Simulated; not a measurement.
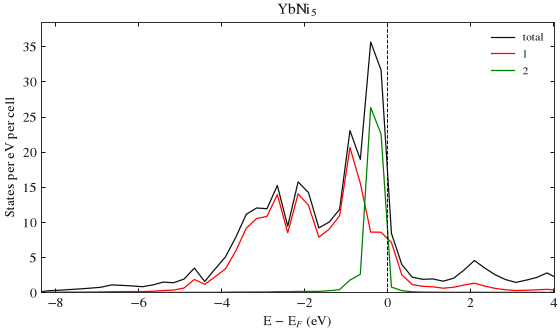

Density of states. Energies are counted from the Fermi level. The partial curves are projected on Löwdin-orthogonalised atomic shells.

The material is YbNi5, space group P6/mmm (No. 191), 6 atoms in the cell, a database entry, rescaled; a = 4.79 Å, b = 4.79 Å, c = 3.91 Å, α = 90.00°, β = 90.00°, γ = 120.00°.

Method: DFT with r2SCAN, PAW plane waves, no spin polarisation, 6×6×6 k mesh, 500 eV cutoff.

**The numbered curves are projections. Which is which? The candidates: Ni 3d, Yb 4f.**

1 is Ni 3d; 2 is Yb 4f.

**Metal or insulator, and how many states lie at the Fermi level?**

It is a metal. The density of states at the Fermi level isn't well fixed here: it changes fast, and within 0.3 eV it runs from 4.8 to 34 per eV and cell.

The run has no spin polarisation, so a magnetic state may lie lower. Spin-orbit coupling is left out, which matters for Yb.

The run behind this (6 atoms in its input) took 3.5 min of wall time on one thread (processor not recorded). The program was a development build.
